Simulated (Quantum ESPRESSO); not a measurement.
## CuPt: 7 runs along one coordinate

System: CuPt (R-3m, 2 atoms in the cell).
Method: Kohn-Sham DFT of a periodic cell, r2SCAN, SG15 PBE 1.2, no spin polarisation (Quantum ESPRESSO 7.5).

The 7 runs differ only in the geometry, by an even scaling of the cell at fixed fractional positions. The structure derives from a Materials Project entry.

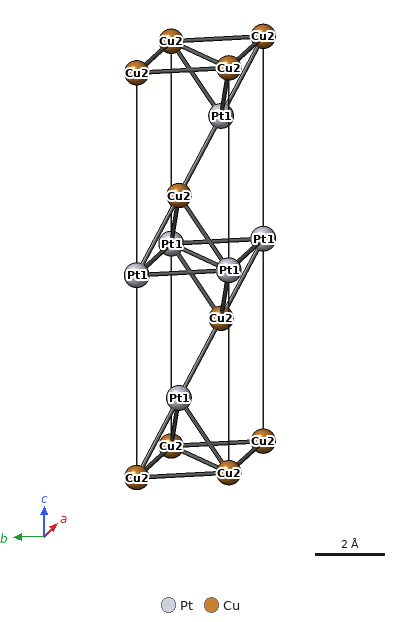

Figure 1. The structure of run 4 (ball-and-stick view of the cell 3 times as large as that of the calculation, set on its symmetry axes, seen at an oblique angle; atoms are numbered from 1 in the order of the input). An atom can appear more than once, as a periodic image.

## Input of run 4
```
&CONTROL
  calculation = 'scf'
  prefix = 'pwscf'
  outdir = './tmp'
  pseudo_dir = './pseudo'
  tstress = .true.
  disk_io = 'nowf'
/
&SYSTEM
  ibrav = 0
  nat = 2
  ntyp = 2
  ecutwfc = 88
  nbnd = 27
  input_dft = 'r2scan'
  occupations = 'smearing'
  smearing = 'fd'
  degauss = 0.00367493
  nosym = .true.
  nr1 = 60
  nr2 = 60
  nr3 = 60
/
&ELECTRONS
  conv_thr = 1d-08
  electron_maxstep = 120
  mixing_beta = 0.5
/
ATOMIC_SPECIES
Pt   195.0840 Pt_ONCV_PBE-1.2.upf
Cu    63.5460 Cu_ONCV_PBE-1.2.upf
CELL_PARAMETERS angstrom
   1.3622969706    0.7865225227    4.2444549900
  -1.3622969706    0.7865225227    4.2444549900
   0.0000000000   -1.5730450454    4.2444549900
ATOMIC_POSITIONS crystal
Pt     0.5000000000    0.5000000000    0.5000000000
Cu     0.0000000000    0.0000000000    0.0000000000
K_POINTS automatic
4 4 4 0 0 0
```

Command:
```bash
OMP_NUM_THREADS=1 mpirun -n 2 pw.x -nk 2 -in pw.in > pw.out
```

Run 3 differs from it as follows:
```diff
-   1.3622969706    0.7865225227    4.2444549900
-  -1.3622969706    0.7865225227    4.2444549900
-   0.0000000000   -1.5730450454    4.2444549900
+   1.3531537624    0.7812436890    4.2159678566
+  -1.3531537624    0.7812436890    4.2159678566
+   0.0000000000   -1.5624873780    4.2159678566
```

## Results, with one run withheld

```csv
run,volume per atom (Å³),"free energy per atom, from the lowest run given (meV)",pressure (GPa)
1,12.825,28.57,13.78
2,13.098,10.06,7.94
3,13.371,?,?
4,13.644,0.00,−1.76
5,13.916,6.37,−5.75
6,14.189,19.05,−9.19
7,14.462,37.12,−12.10
```

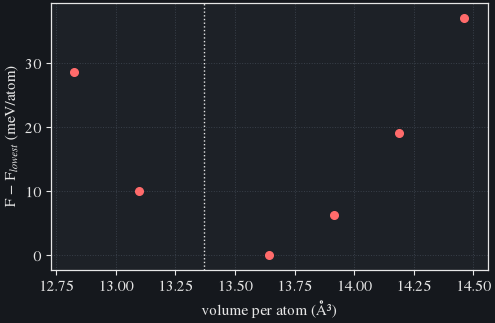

Figure 2. Free energy per atom of the runs given; the dotted line marks run 3.

Estimate the energy of run 3 from the others.

A cubic polynomial in V^(−2/3) (the Birch–Murnaghan form), fitted to the 6 runs given, misses them by at most 0.05 meV per atom. With x = V^(−2/3) − 0.17492 Å⁻², it reads F = 0.34478 − 1533.2 x + 6.6699e+05 x² + 3.2515e+06 x³ (meV per atom). At run 3 it gives 0.91 meV per atom, and the run itself gives 0.90. The slope of the fit gives a pressure −dF/dV of 2.82 GPa there, and the run prints 2.78 GPa. The fit has its minimum at 13.537 Å³ per atom, where V d²F/dV² gives 221 GPa. Cell shape and fractional positions are held, so this is the stiffness under even scaling; the relaxed bulk modulus wasn't computed.

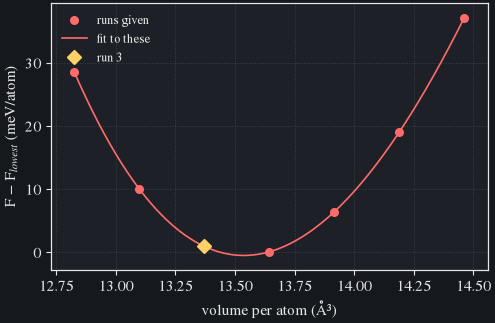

Figure 3. The fit and the withheld run.

## Some lines of the output (run 3)
```
[...]
     total energy              =    -607.88952877 Ry
     total energy              =    -607.89041577 Ry
     total energy              =    -607.89049118 Ry
     total energy              =    -607.89049261 Ry
     total energy              =    -607.89049550 Ry
     total energy              =    -607.89049593 Ry
     total energy              =    -607.89049657 Ry
     total energy              =    -607.89049660 Ry
     total energy              =    -607.89049662 Ry
     the Fermi energy is    20.9986 ev
!    total energy              =    -607.89049662 Ry
     The total energy is F=E-TS. E is the sum of the following terms:
     Computing stress (Cartesian axis) and pressure
          total   stress  (Ry/bohr**3)                   (kbar)     P=       27.82
```

Notes: Further notes kept with the run: potentials made for another functional. Points of doubt noted for this run: coarse mesh; potentials made for another functional. Spin–orbit coupling is left out, which matters for Pt. The k-point mesh is coarse for a cell of this size, so the results may not be converged.

Time and hardware: 7 timed runs behind this (r2SCAN single point; inputs of 2 atoms) took 3.4 to 4 min of wall time each (median 3.6 min), on 2 MPI ranks of AMD EPYC 7R32 (Zen 2). The hosts were shared, so the times are rough.
